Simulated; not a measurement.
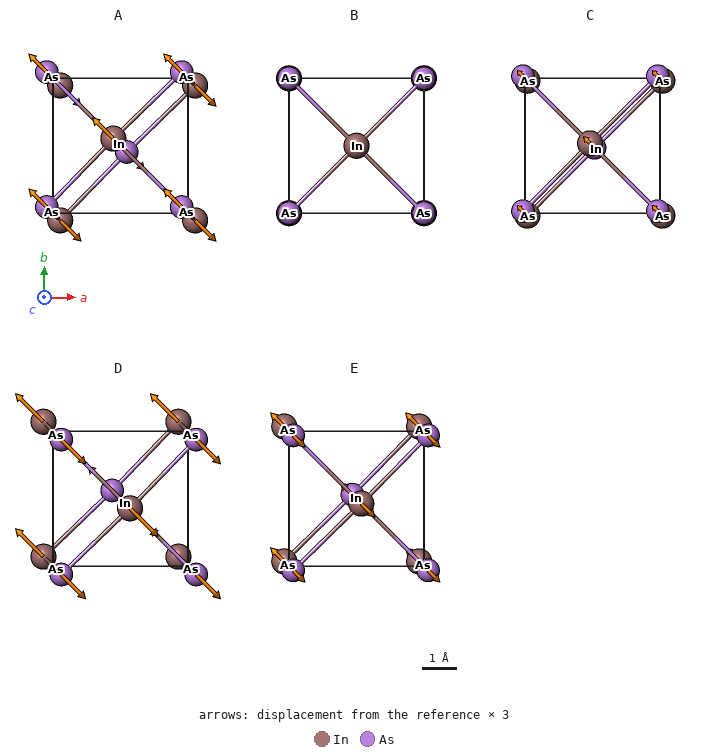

A scan of a crystal of InAs (Fm-3m): a normal mode of wave vector (0, 1/2, 1/2) of the primitive cell, folded into a doubled cell, (one arbitrary combination within a set of 2 degenerate modes) is frozen in with the cell fixed, the amplitude being the largest displacement of an atom. Style: ball-and-stick. Shown: the cell of the calculation, along the c axis. Orange arrows: displacements from the reference.

Level of theory: DFT PBEsol, scalar-relativistic, plane waves, PAW. Set-up: plane-wave cutoff 420 eV; k-point mesh 16 × 16 × 12; occupations gaussian; smearing width 0.15 eV; no spin polarisation. Energies (free energies at the smearing named) are counted from the relaxed crystal.

Question: Rank the frames from lowest to highest energy.

Answer: Lowest first: B (the amplitude 0.00 Å, 0.0 meV/cell), C (the amplitude 0.10 Å, 5.7 meV/cell), E (the amplitude −0.20 Å, 24.7 meV/cell), A (the amplitude 0.30 Å, 61.0 meV/cell), D (the amplitude −0.40 Å, 119.0 meV/cell). Over the whole scan: the harmonic wavenumber of the mode is 30 cm⁻¹, a stable vibration. The lowest computed point lies at the amplitude 0.00 Å (0.0 meV/cell). At the highest point the shortest interatomic distance is 2.77 Å, against 2.83 Å in the reference.

Wall times, where recorded: PBEsol single point (5 runs, 4 atoms), 84 s to 3 min each; PBEsol phonon run, 11 min. They ran on 2 threads of Intel Xeon at 2.5 GHz (Skylake/Cascade Lake). Each time covers all that its run computed. The hosts were shared, so the times are rough. The program was a development build.
